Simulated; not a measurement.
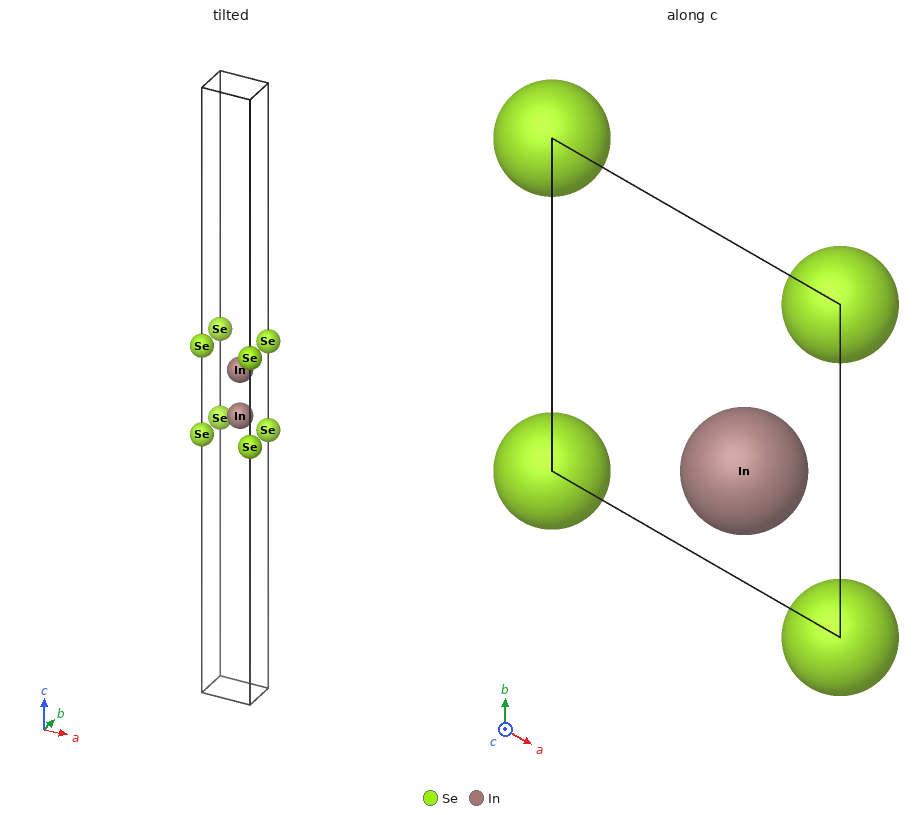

Spheres-only drawing of the structure, looking slightly off an axis and along the c axis. The wireframe shows the simulation cell.

Summary of the structure:

It has the composition InSe. One cell contains 2 In, 2 Se, 4 atoms in all. Se is surrounded by three In in a trigonal pyramidal arrangement. Each In atom has three Se and one In in a distorted tetrahedral arrangement around it.

The model was built from an entry, possibly a prediction, of the Crystallography Open Database, from which a slab or single sheet was cut. Earlier steps of the study, as a rule a relaxation of our own, may have changed the cell and positions, so they can lie some per cent off the listed ones. It was run through an electronic-structure code as a DFT input.

Time and hardware: the PBE+D3(BJ) single point behind this (4 atoms in its input) took 57 s of wall time on 2 threads of Intel Xeon 6975P-C (Granite Rapids), with a peak memory of 1.2 GiB. The host was shared with other jobs. The program was a development build.
